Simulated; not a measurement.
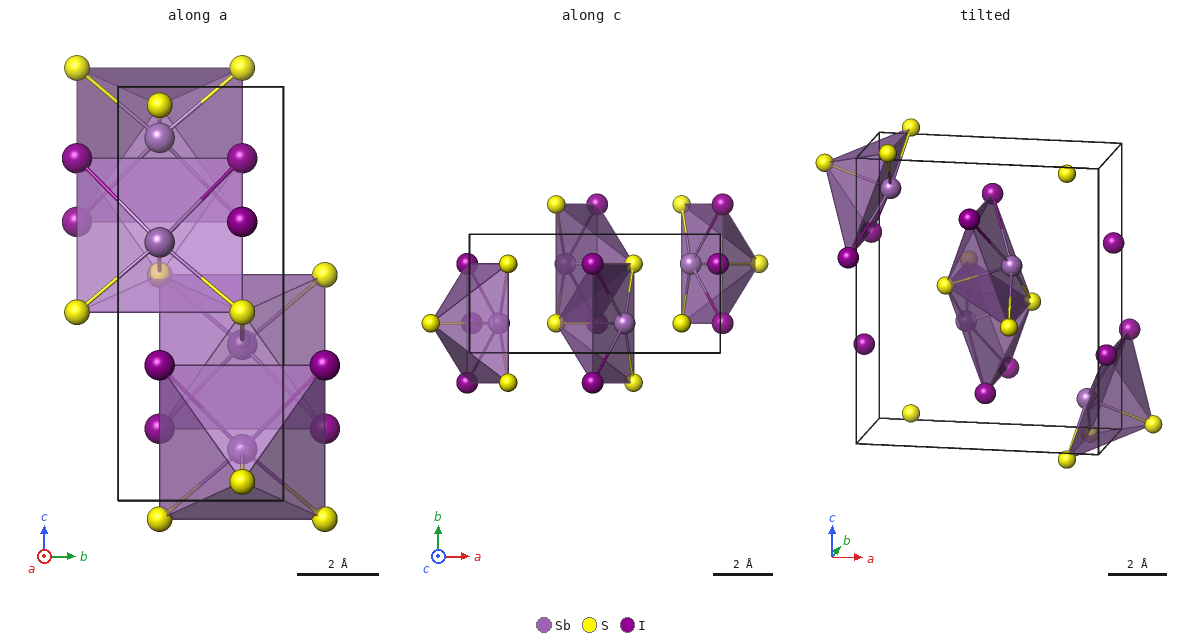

Crystal structure, polyhedral style, seen along the a axis, along the c axis and slightly off an axis. Atoms at the boundary of the conventional unit cell (the box) are drawn once for each face, edge or corner they touch. Some neighbours outside the box are added. Cell: a = 8.625 Å, b = 4.087 Å, c = 10.235 Å, α = 90.00°, β = 90.00°, γ = 90.00°.

The material is SbSI. The atoms follow space group Pnma (No. 62); the Bravais lattice is primitive orthorhombic. Cell content 4 Sb, 4 S, 4 I; Z = 4. Each Sb has three S and two I in a distorted square pyramidal arrangement (about 2.5 to 2.7 Å to S, 3.1 Å to I). The coordination shell of S holds three Sb in a trigonal pyramidal arrangement at about 2.5 to 2.7 Å. Each I atom has two Sb in a bent arrangement at about 3.1 Å around it. The bonds build SbSI chains along [010].

The initial geometry was a structure as deposited in the Crystallography Open Database. Earlier steps of the study may have refined or changed the cell and positions. A calculation with the program used it as input.

Cost: the r2SCAN single point behind this (12 atoms in its input) took 41 s of wall time on 4 threads of Arm Neoverse V2, with a peak memory of 2.3 GiB. The host was shared, so the time is rough. The program was a development build.
